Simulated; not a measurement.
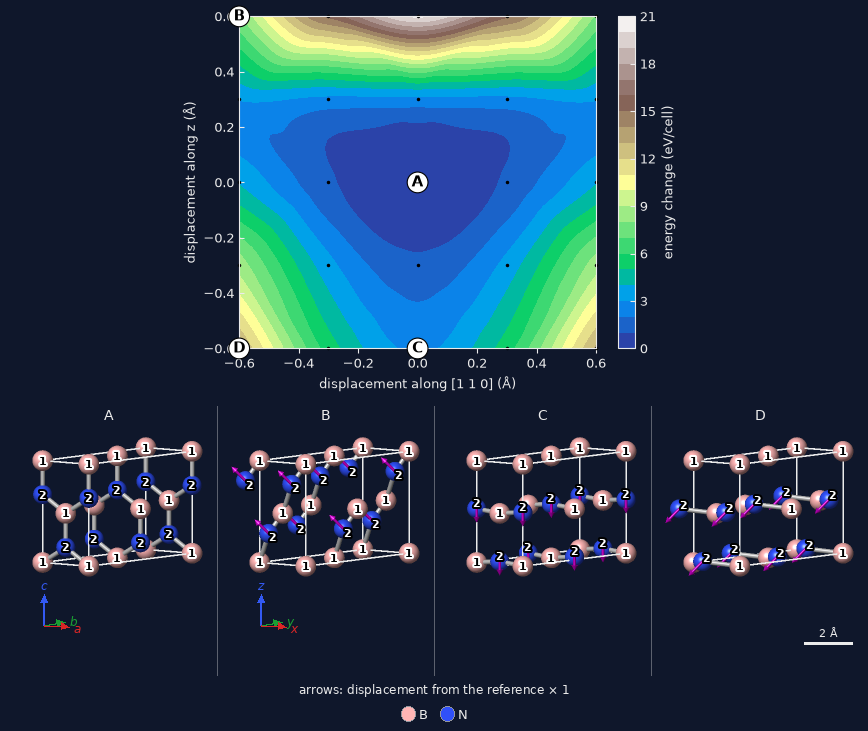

A scan of crystalline BN (Fmm2): N2 (one in each cell of 2 atoms) is moved over the plane of the Cartesian directions [1 1 0] and z, all else fixed. The map is interpolated between the computed points (dots). The lettered frames are marked on it. A ball-and-stick model of the conventional cell (4 times the calculation's cell), seen nearly along the normal of the scanned plane. Purple arrows: displacements from the reference. Lengths and directions refer to the drawn axes.

All numbers below come from DFT r2SCAN, scalar-relativistic, plane waves, PAW. (plane-wave cutoff 500 eV; k-point mesh 12 × 12 × 12; occupations gaussian; smearing width 0.05 eV; no spin polarisation). Energies (free energies at the smearing named) are counted from the cell as listed in its source, which wasn't relaxed.

Question: Describe the energy landscape.

Answer: In pairs of (displacement along [1 1 0] (Å); displacement along z (Å)): the lowest computed point lies at (0.00, 0.00) (0.00 eV/cell), the highest at (0.00, 0.60) (20.17 eV/cell). The band gap on the mesh, 4.33 eV in the reference, closes at 1 of the 15 computed points. The frames lie at A (0.00, 0.00): 0.00 eV/cell, B (−0.60, 0.60): 7.79 eV/cell, C (0.00, −0.60): 2.81 eV/cell, D (−0.60, −0.60): 13.16 eV/cell.

Limits of the set-up: layers or molecules are held without a dispersion correction, so any spacing between them is unreliable.

Time and hardware: 15 of the runs behind this (r2SCAN single point; inputs of 2 atoms) took 5.8 to 18 s of wall time each (median 16 s), on one thread of Intel Xeon 6975P-C (Granite Rapids). Launch command: `dft run input.yaml --threads 1 --pin off --max-ram 2560MiB --backend cpu --events-out ev --progress --plain --runs-dir out`. The hosts were shared, so the times are rough. The program was a development build.
